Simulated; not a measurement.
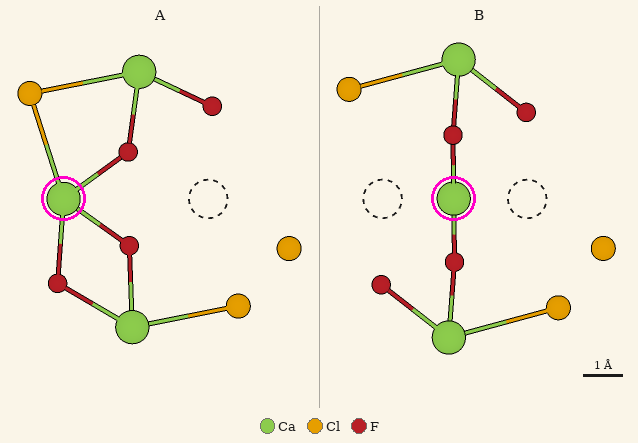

A vacancy jump of calcium in CaClF (P4/nmm phase), in a cell of charge −2 (on a uniform background) with 23 atoms, whose images lie 7.7 Å apart. One frame is the relaxed vacancy; in the other the neighbouring Ca atom (ringed) was set half-way along its jump of 3.79 Å and all atoms were relaxed in the symmetry of that start. Dashed circles mark empty sites. A ball-and-stick model of the slice 3.8 Å thick through the jump, out to 4.7 Å from its middle, seen across the jump.

All numbers below come from DFT PBEsol, scalar-relativistic, plane waves, PAW. (plane-wave cutoff 420 eV; k-point mesh 4 × 4 × 4; occupations gaussian; smearing width 0.05 eV; no spin polarisation; atoms relaxed in a fixed cell; force threshold 0.02 eV/Å).

**Which frame is the half-way one, and how far apart are the two in energy?**

Frame B is the half-way start after relaxation. It lies 2.04 eV above the relaxed vacancy. The atom stays half-way, on the straight line. The symmetry of the start was kept and can hold it there, so for a path with one hump at the middle this is the barrier or an upper bound to it. There it has 2 F as nearest neighbours, the closest at 2.01 Å. The gap on the mesh is 5.61 eV with the relaxed vacancy and 5.44 eV half-way.

Limits of the set-up: the periodic images lie only 7.7 Å apart, so the values are limited by the cell's size; the cell is charged, on a uniform background, and energies carry no finite-size correction.

Time and hardware: of two of the runs behind this (PBEsol relaxation; inputs of 23 atoms), the shorter needed 2.7 min of wall time and the longer 6.2 min, on 4 threads of Arm Neoverse N1. Launch command: `dft run input.yaml --threads 4 --pin off --max-ram 9216MiB --backend cpu --events-out ev --progress --plain --runs-dir out`. The hosts were shared with other jobs. The program was a development build.
